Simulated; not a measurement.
## Geometry relaxation, with input and output: Si47C (charge +1) (part 1 of 4)

- system: Si47C (defect cell, 48 atoms in the cell, total charge +1)
- method: DFT PBE, scalar-relativistic, plane waves, PAW, spin-polarised

The structure derives from a Materials Project entry. It belongs to a series of runs on one base structure; here: C on a Si site (f), charge +1, atoms relaxed at the host's cell.

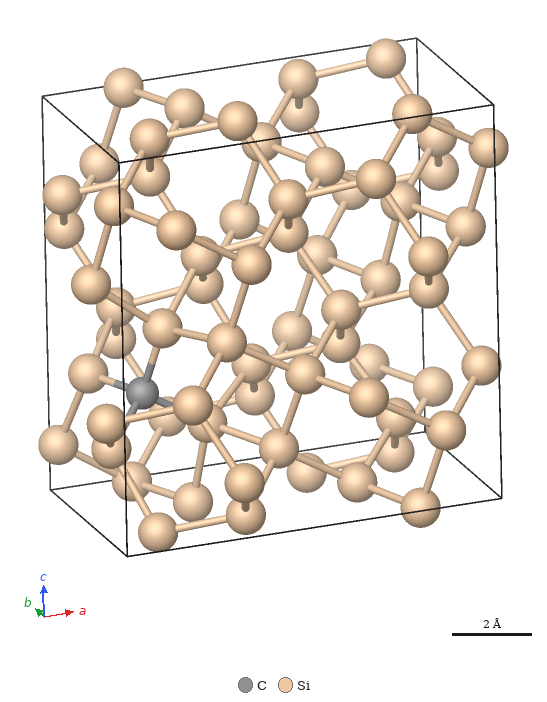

*The input geometry (ball-and-stick view of the cell of the calculation, seen slightly off an axis).*

## Results in brief

- outcome: converged
- electrons treated: 191
- free energy: −30137.7337 eV
- Fermi energy: 5.747 eV
- gap on the k-point mesh: 0.16 eV
- net moment of the cell: 0.00 μB
- integrated absolute moment: 0.00 μB
- final volume: 981.12 Å³
- largest force (length of the vector) at the end: 0.005 eV/Å
- hardware: 4 threads of Arm Neoverse V1, 24 GiB of memory available, shared host
- wall time: 2.2 min (CPU time 8.6 min)
- peak memory: 2.8 GiB

## Notes

The program warns: starting moments were lost or changed.

## Input
```yaml
crystal:
  lattice:
    - [7.7025612697, 1.0e-10, -6.3650227274]
    - [-3.8512806348, -6.6706137338, -6.3650227274]
    - [-3.8512806349, 6.6706137337, -6.3650227274]
  atoms:
    - { symbol: C, position: [0.1457273412, 0.4790606745, 0.3123940078], spin: 0.2 }
    - { symbol: Si, position: [0.306462483, 0.6407608012, 0.9848788445] }
    - { symbol: Si, position: [0.9830034447, 0.3181444227, 0.6395670333] }
    - { symbol: Si, position: [0.8182121779, 0.6397958164, 0.4740941345] }
    - { symbol: Si, position: [0.4729003666, 0.316336778, 0.1514777561] }
    - { symbol: Si, position: [0.6438499055, 0.4785373273, 0.814080723] }
    - { symbol: Si, position: [0.3074274678, 0.1515455112, 0.4731291497] }
    - { symbol: Si, position: [0.9848110894, 0.8062337, 0.1496701114] }
    - { symbol: Si, position: [0.145203994, 0.9807473896, 0.8105165722] }
    - { symbol: Si, position: [0.6474140563, 0.9771832389, 0.3118706606] }
    - { symbol: Si, position: [0.8126169633, 0.1459502966, 0.97928363] }
    - { symbol: Si, position: [0.4808576427, 0.8141909761, 0.6475243094] }
    - { symbol: Si, position: [0.1472205704, 0.3171003219, 0.9861567699] }
    - { symbol: Si, position: [0.3086880728, 0.4789015408, 0.6368327652] }
    - { symbol: Si, position: [0.9837669886, 0.1528234366, 0.3138872371] }
    - { symbol: Si, position: [0.8194901033, 0.4805539038, 0.1504336552] }
    - { symbol: Si, position: [0.4788681582, 0.1470404496, 0.8118845374] }
    - { symbol: Si, position: [0.6457718019, 0.3107779095, 0.4791034755] }
    - { symbol: Si, position: [0.3124368088, 0.9791051352, 0.1441112428] }
    - { symbol: Si, position: [0.9774445762, 0.6457701421, 0.8124384686] }
    - { symbol: Si, position: [0.1455682075, 0.8034994318, 0.4753547394] }
    - { symbol: Si, position: [0.6452178707, 0.8122014916, 0.9803737829] }
    - { symbol: Si, position: [0.8137071163, 0.9785512041, 0.6455348249] }
    - { symbol: Si, position: [0.4701660985, 0.6420214061, 0.3122348741] }
    - { symbol: Si, position: [0.0383951432, 0.3717284765, 0.2050618099], spin: 0.2 }
    - { symbol: Si, position: [0.1867024873, 0.5200300797, 0.849747871] }
    - { symbol: Si, position: [0.8553081775, 0.1881868042, 0.5224342271] }
    - { symbol: Si, position: [0.6830812043, 0.5200358206, 0.353363413] }
    - { symbol: Si, position: [0.3557675605, 0.1886415108, 0.0215201375] }
    - { symbol: Si, position: [0.5183321159, 0.3551716697, 0.6859858227] }
    - { symbol: Si, position: [0.1866967464, 0.0164145376, 0.353369154] }
    - { symbol: Si, position: [0.8548534709, 0.6891008938, 0.0219748442] }
    - { symbol: Si, position: [0.0218383363, 0.8526524894, 0.6849987825] }
    - { symbol: Si, position: [0.519319156, 0.8516654492, 0.188505003] }
    - { symbol: Si, position: [0.687441931, 0.0207752643, 0.8541085976] }
    - { symbol: Si, position: [0.356594462, 0.6899277953, 0.5232611286] }
    - { symbol: Si, position: [0.0232740967, 0.1931614396, 0.8542367676] }
    - { symbol: Si, position: [0.181508761, 0.3717014624, 0.4902505293], spin: 0.2 }
    - { symbol: Si, position: [0.8598281063, 0.0209034343, 0.1899407634] }
    - { symbol: Si, position: [0.687570101, 0.3566074301, 0.0264947729] }
    - { symbol: Si, position: [0.3526548172, 0.0265553088, 0.6845935791] }
    - { symbol: Si, position: [0.520894557, 0.1851752583, 0.3548293262] }
    - { symbol: Si, position: [0.1881626595, 0.8542278903, 0.0185085916] }
    - { symbol: Si, position: [0.851841925, 0.5214959928, 0.6875612236] }
    - { symbol: Si, position: [0.0383681291, 0.6569171959, 0.3481754277], spin: 0.2 }
    - { symbol: Si, position: [0.5179269124, 0.6859881506, 0.8598886421] }
    - { symbol: Si, position: [0.6932219754, 0.8512602458, 0.5193214839] }
    - { symbol: Si, position: [0.3235838626, 0.5148420944, 0.2050347957], spin: 0.2 }
  host:
    lattice:
      - [3.8512806348, 0.0, 0.0]
      - [-1.9256403174, 3.3353068669, 0.0]
      - [0.0, 0.0, 6.3650227274]
    atoms:
      - { symbol: Si, position: [0.3333333333, 0.6666666667, 0.0629309403] }
      - { symbol: Si, position: [0.6666666667, 0.3333333333, 0.5629309403] }
      - { symbol: Si, position: [0.3333333333, 0.6666666667, 0.4370690597] }
      - { symbol: Si, position: [0.6666666667, 0.3333333333, 0.9370690597] }
total_charge: 1
basis:
  ecutwfc: 420
  xc_grid: 2
kpoints:
  mp_grid: { grid: [2, 2, 2], shift: [0.5, 0.5, 0.5] }
hamiltonian:
  xc: pbe
scf:
  occupations: { method: gaussian, width: 0.02 }
output:
  forces: true
  stress: false
  eigenvalues: true
  populations: true
  charged_corrections:
    defect_position: [0.14568969, 0.47902302, 0.31235635]
    epsilon: [[12.6179, 0.0, 0.0], [0.0, 12.6179, 0.0], [0.0, 0.0, 13.7065]]
  write_density: true
  write_potential: true
  elf: true
  volumetric_format: npy
magnetization:
  spin_polarized: true
relax:
  adjacent_minimum: "off"
  f_tol: 0.025
  max_steps: 45
```

Run as:
```bash
dft run input.yaml --threads 4 --pin off --max-ram 6144MiB --backend cpu --events-out ev --progress --plain --runs-dir out
```

## Output
```
Engine: dft, aarch64-unknown-linux-gnu
Pseudopotentials: kind: paw
Pseudopotential: C, paw, valence charge 4, recommended cutoff 420 eV (normal), C.paw
Pseudopotential: Si, paw, valence charge 4, recommended cutoff 420 eV (normal), Si.paw
Functional definition: PBE
  parameter kappa = 0.804
  parameter beta = 0.06672455060314922
  exchange = pbe_x(kappa = kappa, mu = beta*pi^2/3)
  correlation = pbe_c(beta = beta)
Crystal: 48 atoms, lattice volume = 981.120 Å³
Basis set: ecut = 420 eV, 19113 PW (Γ), exchange–correlation on 144×144×144 points (8 copies of the dense FFT grid, shifted against one another)
Bands: 144, of which v1, the nominal top of the filled ones, is band 96 counted from 1 (95 counted from 0)
Symmetry: 3 space group operations
Space group: R3 (ITA 146), of the structure as read, at distance tolerance 9.9e-5 Å
Magnetic group: BNS 146.10 (UNI 1240), of the structure as read, at distance tolerance 9.9e-5 Å
k-points: 2 of 8 (time reversal used)
Non-local potential: C, projectors of the file, l = 0: 2, l = 1: 2, l = 2: 1
Non-local potential: Si, projectors of the file, l = 0: 2, l = 1: 2, l = 2: 2
PAW form: soft (Blöchl's): semilocal exchange-correlation on the pseudo side does not see the compensation charge
PAW one-centre angular grid: C, 110 points (default); XC on 64 Gauss nodes
PAW one-centre angular grid: Si, 110 points (default); XC on 64 Gauss nodes
Initial density: superposition of atomic densities (chi_scale 0.1, normalization cell, long waves kept (reshape's long-wave potential 0.18 eV rms))
Starting moments: Σ|m| = 1 μB on 5 of 48 sites
Initial wavefunctions: pseudopotential atomic-orbital guess
Functional: x = pbe(κ = 0.804, μ = 0.2195149727645171), c = pbe(β = 0.06672455060314922)
SCF iter   1: F=—  HF=-30142.205703 eV  |F-HF|=—  |Δ(HF+E_count)|=         —  Δρ=2.26e-2 (↑2.24e-2 ↓2.26e-2)  dr2=2.09e1  dr2_m=2.67e-2  M=0.000 μB ∫|m|=0.237 μB  β_m=0.30  ethr=3.10e-3  ⟨swp⟩=6.0  Hψ=2656  notcnv=0  defer=72
preconditioner: auto → Resta (q_TF=auto, 2.077 Å⁻¹)  ε∞=5.3  [insulator: Δε(μ)=0.126 eV  Ē_g=7.892 eV  σ=0.020 eV  W_gap=1.00  n_scr=154 (ndim 8)  ℏωp=16.4 eV  f_vac=0.000  D(μ)=0.00/eV (n_scr^D=0)  ε∞_Penn≈5.3]
spin=Collinear: Resta preconditioning applied to the charge; magnetization (m = ρ↑ − ρ↓) channel mixes plain (no charge-response kernel on spin).
SCF iter   2: F=—  HF=-30140.056165 eV  |F-HF|=—  |Δ(HF+E_count)|=    2.15e0  Δρ=1.67e-2 (↑1.66e-2 ↓1.67e-2)  dr2=1.11e1  dr2_m=1.43e-2  M=0.000 μB ∫|m|=0.187 μB  β_m=0.30  ethr=3.10e-3  ⟨swp⟩=1.0  Hψ=664  notcnv=0  defer=106
SCF iter   3: F=—  HF=-30137.686742 eV  |F-HF|=—  |Δ(HF+E_count)|=    2.37e0  Δρ=3.11e-3 (↑2.92e-3 ↓3.11e-3)  dr2=6.60e-1  dr2_m=7.51e-3  M=0.000 μB ∫|m|=0.147 μB  β_m=0.30  ethr=3.10e-3  ⟨swp⟩=3.0  Hψ=855  notcnv=0  defer=106
SCF iter   4: F=—  HF=-30137.650264 eV  |F-HF|=—  |Δ(HF+E_count)|=   3.65e-2  Δρ=1.62e-3 (↑1.42e-3 ↓1.62e-3)  dr2=1.29e-1  dr2_m=4.10e-3  M=0.000 μB ∫|m|=0.114 μB  β_m=0.30  ethr=3.46e-4  ⟨swp⟩=2.5  Hψ=760  notcnv=0  defer=162
SCF iter   5: F=—  HF=-30137.685233 eV  |F-HF|=—  |Δ(HF+E_count)|=   3.50e-2  Δρ=1.02e-3 (↑9.32e-4 ↓1.02e-3)  dr2=2.67e-2  dr2_m=2.26e-3  M=0.000 μB ∫|m|=0.089 μB  β_m=0.30  ethr=6.77e-5  ⟨swp⟩=3.0  Hψ=794  notcnv=0  defer=162
SCF iter   6: F=—  HF=-30137.717834 eV  |F-HF|=—  |Δ(HF+E_count)|=   3.26e-2  Δρ=4.88e-4 (↑4.88e-4 ↓3.65e-4)  dr2=3.10e-3  dr2_m=1.26e-3  M=0.000 μB ∫|m|=0.069 μB  β_m=0.30  ethr=1.40e-5  ⟨swp⟩=2.0  Hψ=826  notcnv=0  defer=162
SCF iter   7: F=—  HF=-30137.721817 eV  |F-HF|=—  |Δ(HF+E_count)|=   3.98e-3  Δρ=3.24e-4 (↑3.24e-4 ↓2.74e-4)  dr2=6.92e-4  dr2_m=7.09e-4  M=0.000 μB ∫|m|=0.055 μB  β_m=0.30  ethr=1.62e-6  ⟨swp⟩=2.2  Hψ=934  notcnv=0  defer=162
Mixer restart at iter 7: flushing history
spin-set hold released at iteration 7 (site moments contracting): the magnetisation degrees of freedom join the quasi-Newton model from the next iteration; the mixer history was flushed
SCF iter   8: F=—  HF=-30137.722403 eV  |F-HF|=—  |Δ(HF+E_count)|=   5.86e-4  Δρ=2.38e-4 (↑2.38e-4 ↓2.12e-4)  dr2=3.11e-4  dr2_m=4.03e-4  M=0.000 μB ∫|m|=0.043 μB  β_m=0.65  ethr=3.62e-7  ⟨swp⟩=1.5  Hψ=599  notcnv=0  defer=162
SCF iter   9: F=—  HF=-30137.723390 eV  |F-HF|=—  |Δ(HF+E_count)|=   9.87e-4  Δρ=3.79e-5 (↑3.79e-5 ↓2.77e-5)  dr2=1.84e-5  dr2_m=7.19e-6  M=0.000 μB ∫|m|=0.010 μB  β_m=0.75  ethr=1.63e-7  ⟨swp⟩=2.0  Hψ=794  notcnv=0  defer=162
SCF iter  10: F=—  HF=-30137.723440 eV  |F-HF|=—  |Δ(HF+E_count)|=   5.02e-5  Δρ=1.38e-5 (↑1.03e-5 ↓1.38e-5)  dr2=6.29e-6  dr2_m=5.89e-7  M=-0.000 μB ∫|m|=0.003 μB  β_m=0.77  ethr=8.18e-9  ⟨swp⟩=21.2  Hψ=6593  notcnv=0
SCF iter  11: F=—  HF=-30137.723446 eV  |F-HF|=—  |Δ(HF+E_count)|=   6.18e-6  Δρ=4.12e-6 (↑4.11e-6 ↓4.12e-6)  dr2=6.77e-7  dr2_m=6.38e-8  M=-0.000 μB ∫|m|=0.001 μB  β_m=0.88  ethr=3.29e-9  ⟨swp⟩=10.5  Hψ=4197  notcnv=0
SCF iter  12: F=-30137.723448 eV  HF=-30137.723447 eV  |F-HF|=1.67e-8  |Δ(HF+E_count)|=   1.07e-6  Δρ=9.24e-7 (↑9.24e-7 ↓7.94e-7)  dr2=3.71e-8  dr2_m=2.89e-9  M=0.000 μB ∫|m|=0.000 μB  ethr=3.55e-10  ⟨swp⟩=9.5  Hψ=3618  notcnv=0
WARN: the starting moments were not kept: the SCF closed with an absolute magnetisation of 1.4e-4 μB, where they sum to 1 μB in size (5 sites). That is at most 0.1 of that sum. Measured as dr2_m measures the in/out step, that magnetisation stands 3.8e-10 eV from none, at or under the dr2_threshold of 1.6e-5 eV: it is no larger than a step whose dr2_m would equal this threshold. The system may hold no moment; this SCF shows only that its start led to no more than that. To try another start: raise the starting moments (crystal.atoms[].spin, magnetization.per_species, magnetization.initial_magnetization, or on a non-collinear deck that types none of these the spinor_matrix: blocks that start its atoms; where the total moment is fixed, keep their sum and leave initial_magnetization as it is; typed ones take the place of any that the run laid by itself, positive ones on a crystal's lanthanoids without a Hubbard term where scf.initial_density.shell_occupations: [] is typed) or, if the notice of its spin-set hold's release reads "site moments contracting" or "site moments show no strong build", lengthen the hold (scf.mixing.spin_hold: { on: { confirm: 4 } }). Each may lead to a state that holds a moment. A second SCF, from the converged charge density, with the starting moments and any scf.initial_density.shell_occupations laid on it anew, would have followed, and was not run: the deck does not ask for one (magnetization.retry_lost_moments is false, the default). To let it run, set magnetization.retry_lost_moments: true and run the deck again, where that key's refused combinations let it; where memory then withholds it, that run's warning says so.
SCF 1 converged in 12 iterations: F = -30137.723448 eV  dr2 = 3.71e-8
  greatest PAW one-centre occupation: 0.634 electrons in one spin orbital (limit 2), on the C atom at site 0 (counted from 0), in its partial waves of l = 0
relax step   1: F+E_penalty+E_count = -30137.72344751 eV  Δ(F+E_penalty+E_count) = +0.000e0 eV  max|allowed force component| = 1.258e-1 eV/Å  Δτ_max = 0.0000 Å  (12 SCF iters, dr2 threshold 1.56e-5 eV, accepted)
Initial density: handed on by an earlier stage of this run
Starting moments: Σ|m| = 1 μB on 5 of 48 sites; this step starts from the density that it was given
Initial wavefunctions: those handed on with the density
iter 1 solved again at ethr=3.87e-7 eV; its pass at ethr=3.10e-3 eV (dr2=7.38e-4 eV) is discarded
SCF iter   1: F=—  HF=-30137.733287 eV  |F-HF|=—  |Δ(HF+E_count)|=         —  Δρ=1.66e-4 (↑1.65e-4 ↓1.66e-4)  dr2=8.68e-4  dr2_m=4.23e-7  M=-0.000 μB ∫|m|=0.001 μB  β_m=0.30  ethr=3.87e-7  ⟨swp⟩=3.0  Hψ=1924  notcnv=0  defer=162
preconditioner: auto → Resta (q_TF=auto, 2.077 Å⁻¹)  ε∞=5.4  [insulator: Δε(μ)=0.159 eV  Ē_g=7.769 eV  σ=0.020 eV  W_gap=1.00  n_scr=154 (ndim 8)  ℏωp=16.4 eV  f_vac=0.000  D(μ)=0.00/eV (n_scr^D=0)  ε∞_Penn≈5.4]
spin=Collinear: Resta preconditioning applied to the charge; magnetization (m = ρ↑ − ρ↓) channel mixes plain (no charge-response kernel on spin).
SCF iter   2: F=—  HF=-30137.733223 eV  |F-HF|=—  |Δ(HF+E_count)|=   6.45e-5  Δρ=1.21e-4 (↑1.20e-4 ↓1.21e-4)  dr2=4.53e-4  dr2_m=2.43e-7  M=-0.000 μB ∫|m|=0.001 μB  β_m=0.65  ethr=3.87e-7  ⟨swp⟩=1.0  Hψ=414  notcnv=0  defer=162
SCF iter   3: F=—  HF=-30137.733174 eV  |F-HF|=—  |Δ(HF+E_count)|=   4.81e-5  Δρ=2.62e-5 (↑2.62e-5 ↓2.60e-5)  dr2=3.82e-5  dr2_m=4.72e-9  M=-0.000 μB ∫|m|=0.000 μB  β_m=0.60  ethr=2.37e-7  ⟨swp⟩=2.2  Hψ=757  notcnv=0  defer=162
SCF iter   4: F=—  HF=-30137.733169 eV  |F-HF|=—  |Δ(HF+E_count)|=   5.02e-6  Δρ=5.69e-6 (↑5.69e-6 ↓5.60e-6)  dr2=2.19e-6  dr2_m=4.82e-10  M=-0.000 μB ∫|m|=0.000 μB  β_m=0.77  ethr=2.00e-8  ⟨swp⟩=2.0  Hψ=794  notcnv=0  defer=162
SCF iter   5: F=-30137.733170 eV  HF=-30137.733170 eV  |F-HF|=4.81e-8  |Δ(HF+E_count)|=   5.26e-7  Δρ=1.88e-6 (↑1.86e-6 ↓1.88e-6)  dr2=2.33e-7  dr2_m=2.25e-11  M=0.000 μB ∫|m|=0.000 μB  ethr=5.18e-10  ⟨swp⟩=15.0  Hψ=4354  notcnv=0
the starting moments were not kept: the SCF closed with an absolute magnetisation of 1.3e-5 μB, where they sum to 1 μB in size (5 sites). That is at most 0.1 of that sum. Measured as dr2_m measures the in/out step, that magnetisation stands 2.9e-12 eV from none, at or under the dr2_threshold of 9.9e-7 eV: it is no larger than a step whose dr2_m would equal this threshold.
SCF 2 converged in 5 iterations: F = -30137.733170 eV  dr2 = 2.33e-7
relax step   2: F+E_penalty+E_count = -30137.73317001 eV  Δ(F+E_penalty+E_count) = -9.723e-3 eV  max|allowed force component| = 6.056e-2 eV/Å  Δτ_max = 0.0079 Å  (5 SCF iters, dr2 threshold 9.89e-7 eV, accepted)
```
